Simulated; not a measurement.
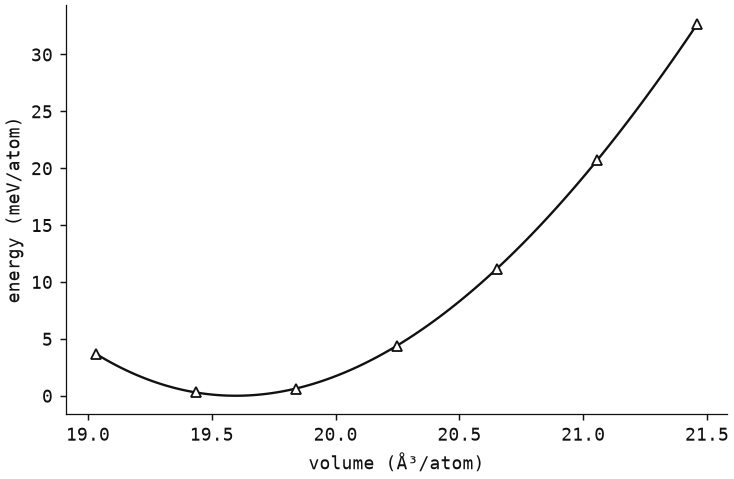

The figure shows the energy against volume.

Computed with an electronic-structure code: all-electron LAPW DFT, no spin polarisation; energies at scaled volumes of the given cell, shape and fractions fixed, counted from the fit's minimum, third-order Birch-Murnaghan fit. Level: LDA.

### For which of these solids was it computed?
A. CuAu, P4/mmm (No. 123)
B. In₂Au, Fm-3m (No. 225)
C. MgSe, Fm-3m (No. 225)

C, MgSe: energy from 0.29 meV/atom to 32.69 meV/atom, V0 19.6 Å³/atom, B0 69 GPa. The others give: CuAu, energy from 0.41 meV/atom to 93.82 meV/atom, V0 13.78 Å³/atom, B0 194 GPa; In₂Au, energy from 0.42 meV/atom to 22.51 meV/atom, V0 22.65 Å³/atom, B0 70.3 GPa.

For CuAu, limits of the calculation: spin-orbit coupling left out, heavy elements; the atomic fractions, and in a volume scan the shape, are frozen while scaling, which makes layered, chain and framework solids too stiff.

For In₂Au, limits of the calculation: spin-orbit coupling left out, heavy elements.

Cost: 3 timed runs behind this (LDA equation of state; inputs of 2 to 3 atoms) took 10 s to 2.5 min of wall time each, on 1 to 2 threads of AMD EPYC 9R45 (Zen 5) or Arm Neoverse V2. The hosts were shared, and the program was a development build.
